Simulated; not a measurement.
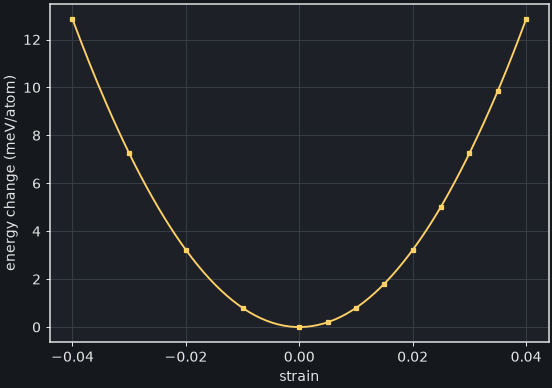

Plotted: energy change against strain.

How it was computed, with an electronic-structure code: homogeneous strain of a crystal along one Voigt pattern with engineering shear, fractional coordinates fixed, by plane-wave density functional theory with PAW datasets, free energies less that of the undisturbed cell, pressure positive in compression; scalar-relativistic. Level: r2SCAN, no spin polarisation.

> For which of these solids was it computed?
A. Sn, Fd-3m (No. 227), 34.2 Å³/atom, strain pattern [1, -1, 0, 0, 0, 0]
B. Ir, P6_3/mmc (No. 194), 14.6 Å³/atom, strain pattern [0, 0, 0, 0, 0, 1]
C. SnSe, P4/nmm (No. 129), 50.5 Å³/atom, strain pattern [1, 1, 0, 0, 0, 0]

A, Sn: energy change from 0.00 meV/atom to 12.85 meV/atom. The others give: SnSe, energy change from 0.00 meV/atom to 10.31 meV/atom; Ir, energy change from 0 meV/atom to 194 meV/atom.

For Ir, limits of the calculation: reference crystal is not relaxed.

For Sn, limits of the calculation: reference crystal is not relaxed.

For SnSe, limits of the calculation: reference crystal is not relaxed.

Run times: 24 of the runs behind this (r2SCAN single point; inputs of 2 to 4 atoms) took 13 to 80 s of wall time each (median 30 s), on one thread of AMD EPYC 7R43 (Zen 3) or Intel Xeon 6975P-C (Granite Rapids). The hosts were shared with other jobs. The program was a development build.
